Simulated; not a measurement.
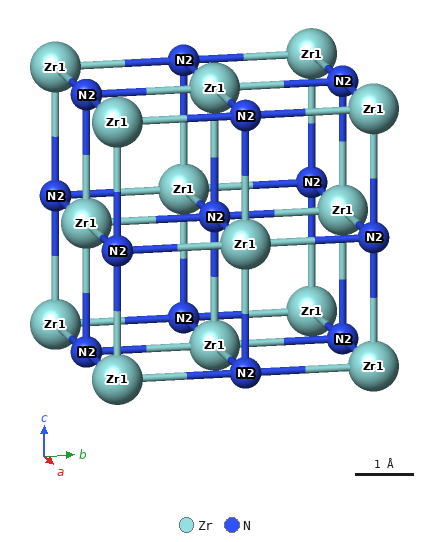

The structure (ball-and-stick view of the cell 4 times as large as that of the calculation, set on its symmetry axes, seen slightly off an axis; atoms are numbered from 1 in the order of the input). Near neighbours in the crystal (not all of them lie inside the picture): Zr has 6 N at 2.28 Å; N has 6 Zr at 2.28 Å.

# What a change does: single-point calculation on ZrN

System: ZrN (2 atoms in the cell).
Method of the first run: DFT LDA, scalar-relativistic, plane waves, PAW, no spin polarisation.

The structure derives from an entry of the Crystallography Open Database. Text and figures count atoms from 1; the logs count them from 0 in places.

### Input file, the first run
```yaml
crystal:
  lattice:
    - [0.0, 2.2776766036, 2.2776766036]
    - [2.2776766036, 0.0, 2.2776766036]
    - [2.2776766036, 2.2776766036, 0.0]
  atoms:
    - { symbol: Zr, position: [0.0, 0.0, 0.0] }
    - { symbol: "N", position: [0.5, 0.5, 0.5] }
basis:
  ecutwfc: 420
kpoints:
  mp_grid: { grid: [16, 16, 16] }
hamiltonian:
  xc: lda
scf:
  occupations: { method: fermi_dirac, width: 0.15 }
output:
  forces: true
  stress: true
  eigenvalues: true
```

Command:
```bash
dft run input.yaml --threads 1 --pin off --max-ram 3072MiB --backend cpu --events-out ev --progress --plain --runs-dir out
```

Hardware: 1 thread of Intel Xeon @ 2.50GHz (Skylake/Cascade Lake), 64 GiB of memory available, shared host.

### Output, shortened to warnings, some set-up lines, iterations and results (the first run)
```
Basis set: ecut = 420 eV, 459 PW (Γ)
Symmetry: 48 space group operations
k-points: 145 of 4096
Initial density: superposition of atomic densities (neutral atoms: chi_scale 0, normalization atom), corrected by the library's trained network
[...]
SCF iter   1: F=—  HF=-4455.362007 eV  |F-HF|=—  |Δ(HF+E_count)|=         —  Δρ=8.68e-3  dr2=1.70e-2  ethr=1.77e-3  ⟨swp⟩=5.0  Hψ=9078  notcnv=0
SCF iter   2: F=—  HF=-4455.359735 eV  |F-HF|=—  |Δ(HF+E_count)|=   2.27e-3  Δρ=5.43e-3  dr2=7.45e-3  ethr=1.00e-4  ⟨swp⟩=1.0  Hψ=3045  notcnv=0
SCF iter   3: F=—  HF=-4455.358163 eV  |F-HF|=—  |Δ(HF+E_count)|=   1.57e-3  Δρ=7.87e-4  dr2=6.74e-5  ethr=4.38e-5  ⟨swp⟩=2.1  Hψ=2260  notcnv=0
SCF iter   4: F=—  HF=-4455.358133 eV  |F-HF|=—  |Δ(HF+E_count)|=   2.99e-5  Δρ=1.31e-4  dr2=2.60e-6  ethr=3.97e-7  ⟨swp⟩=2.1  Hψ=3135  notcnv=0
SCF iter   5: F=—  HF=-4455.358132 eV  |F-HF|=—  |Δ(HF+E_count)|=   9.16e-7  Δρ=2.53e-5  dr2=1.61e-7  ethr=1.53e-8  ⟨swp⟩=2.6  Hψ=2857  notcnv=0
SCF iter   6: F=-4455.358132 eV  HF=-4455.358132 eV  |F-HF|=2.44e-9  |Δ(HF+E_count)|=   6.71e-8  Δρ=4.58e-6  dr2=3.18e-9  ethr=5.88e-10  ⟨swp⟩=4.5  Hψ=6499  notcnv=0
SCF 1 converged in 6 iterations: F = -4455.358132 eV  dr2 = 3.18e-9
SCF converged after 6 iterations
Free energy (F): -4455.358132 eV
Harris-Foulkes:  -4455.358132 eV  (|F-HF|=2.44e-9)
Internal energy: -4455.311229 eV  (E = F + TS)
E sigma→0 (E₀):  -4455.334681 eV
Entropy (-TS):   -0.046903 eV (-23.451 meV/atom)
Fermi energy:    17.710409 eV
--- Per-component energies (eV) ---
  E_band       = -23.760192
  E_kinetic    = 468.502641
  E_local      = -616.680086  (includes V_loc(G=0)·N_el)
  E_nonlocal   = 128.706763
  E_hartree    = 184.270451
  E_xc         = -222.710737
  E_vxc        = -270.227519  (∫ρ·V_xc dr)
  E_paw        = -2966.517493  (= ΣΔE_a)
  E_vpaw       = -102.601679  (= ΣTr[D̂ρ^β])
  E_aug_tail   = 0.000113  (compensation charges beyond the density's cutoff)
  E_ewald      = -1431.333326
  E_core_change = 0.450445  (= ΣΔE_core)
  E_smearing   = -0.046903  (= −TS)
  E_closure    = 0.000000  (closes the sum)
  Σ components = -4455.358132   (vs F -4455.358132, Δ=0.00e0)
--- Forces (eV/Å), atoms counted from 1 ---
  atom   1  Zr    -0.00000000     0.00000000    -0.00000000
  atom   2  N      0.00000000    -0.00000000     0.00000000
  max |Σ_I F_I| component: 6.05e-30 eV/Å
--- Stress (GPa, compression-positive) ---
       -5.366275      -0.000000      -0.000000
       -0.000000      -5.366275      -0.000000
        0.000000       0.000000      -5.366275
  P = ⅓ Tr σ = -5.3663 GPa (-53.663 kbar)
```

For the second run the input was changed thus:
```diff
+  dispersion: d3bj
-  occupations: { method: fermi_dirac, width: 0.15 }
+  occupations: { method: cold, width: 0.001 }
```

Predict how the results change.

The total energies belong to different models, so their difference says nothing on which is more stable or more accurate. The pressure goes from −5.37 to −11.71 GPa. The SCF takes 5 iterations against 6.

### Output, shortened to warnings, some set-up lines, iterations and results (the second run)
```
Warning: the engine holds no damping parameters fitted to this dispersion correction and functional, so the run takes those fitted to pbe (hamiltonian.dispersion, under Limitations)
Basis set: ecut = 420 eV, 459 PW (Γ)
Symmetry: 48 space group operations
k-points: 145 of 4096
Initial density: superposition of atomic densities (neutral atoms: chi_scale 0, normalization atom), corrected by the library's trained network
[...]
SCF iter   1: F=—  HF=-4456.207247 eV  |F-HF|=—  |Δ(HF+E_count)|=         —  Δρ=8.69e-3  dr2=1.70e-2  ethr=1.77e-3  ⟨swp⟩=5.7  Hψ=9590  notcnv=0
SCF iter   2: F=—  HF=-4456.203747 eV  |F-HF|=—  |Δ(HF+E_count)|=   3.50e-3  S|Δr|=    0.00e0  Δρ=3.18e-3  dr2=1.81e-3  ethr=9.98e-5  ⟨swp⟩=1.8  Hψ=3349  notcnv=0  defer=68
SCF iter   3: F=—  HF=-4456.203383 eV  |F-HF|=—  |Δ(HF+E_count)|=   3.64e-4  S|Δr|=    0.00e0  Δρ=5.80e-4  dr2=3.25e-5  ethr=1.06e-5  ⟨swp⟩=2.0  Hψ=2849  notcnv=0  defer=70
SCF iter   4: F=—  HF=-4456.203378 eV  |F-HF|=—  |Δ(HF+E_count)|=   4.91e-6  S|Δr|=    0.00e0  Δρ=9.78e-5  dr2=5.95e-7  ethr=1.91e-7  ⟨swp⟩=2.4  Hψ=2639  notcnv=0  defer=70
SCF iter   5: F=-4456.203379 eV  HF=-4456.203379 eV  |F-HF|=3.92e-8  |Δ(HF+E_count)|=   8.99e-8  S|Δr|=    0.00e0  Δρ=1.47e-5  dr2=4.99e-8  ethr=5.88e-10  ⟨swp⟩=5.8  Hψ=7255  …
SCF 1 converged in 5 iterations: F = -4456.203379 eV  dr2 = 4.99e-8
SCF converged after 5 iterations
Stability not checked: this state was not tested for a lower state beside it, because cold or Methfessel-Paxton smearing, or corrected tetrahedra, fill the levels in a way that the test cannot read (fill_not_monotonic; see scf.lower_state_search)
Free energy (F): -4456.203379 eV
Harris-Foulkes:  -4456.203379 eV  (|F-HF|=3.92e-8)
Internal energy: -4456.203374 eV  (E = F + TS)
E sigma→0 (E₀):  -4456.203377 eV
Entropy (-TS):   -0.000004 eV (-0.002 meV/atom)
Fermi energy:    17.700306 eV
--- Per-component energies (eV) ---
  E_band       = -23.799377
  E_kinetic    = 468.472298
  E_local      = -616.644485  (includes V_loc(G=0)·N_el)
  E_nonlocal   = 128.691579
  E_hartree    = 184.252847
  E_xc         = -222.711171
  E_vxc        = -270.228029  (∫ρ·V_xc dr)
  E_paw        = -2966.511961  (= ΣΔE_a)
  E_vpaw       = -102.595320  (= ΣTr[D̂ρ^β])
  E_aug_tail   = 0.000113  (compensation charges beyond the density's cutoff)
  E_ewald      = -1431.333326
  E_disp       = -0.869715  (pairwise vdW)
  E_core_change = 0.450445  (= ΣΔE_core)
  E_smearing   = -0.000004  (= −TS)
  E_closure    = 0.000000  (closes the sum)
  Σ components = -4456.203379   (vs F -4456.203379, Δ=0.00e0)
--- Forces (eV/Å), atoms counted from 1 ---
  atom   1  Zr    -0.00000000     0.00000000     0.00000000
  atom   2  N      0.00000000     0.00000000    -0.00000000
  max |Σ_I F_I| component: 8.09e-30 eV/Å
--- Stress (GPa, compression-positive) ---
      -11.708669      -0.000000      -0.000000
        0.000000     -11.708669       0.000000
        0.000000       0.000000     -11.708669
  P = ⅓ Tr σ = -11.7087 GPa (-117.087 kbar)
```

### The two runs side by side

| quantity | the first run | the second run |
| --- | --- | --- |
| outcome | converged | converged |
| free energy per atom (eV) | −2227.6791 | −2228.1017 |
| energy per atom, smearing taken to zero (eV) | −2227.6673 | −2228.1017 |
| gap on the mesh (eV) | 0.00 | 0.00 |
| pressure (GPa) | −5.37 | −11.71 |
| largest force (eV/Å) | 0.000 | 0.000 |
| SCF iterations | 6 | 5 |
| irreducible k-points | 145 | 145 |
| plane waves at Γ | 459 | 459 |
| wall time (shared host) | 3 s | 3 s |

For both runs: Results are sensitive to the k-point mesh. The cell holds an odd number of electrons but the run has no spin polarisation. For the first run: The cell is under a tension of 5.4 GPa at this level, so it is not at its volume of zero pressure. For the second run: Warnings: the dispersion correction has no parameters fitted for this combination and takes those fitted for PBE. The cell is under a tension of 11.7 GPa at this level, so it is not at its volume of zero pressure.
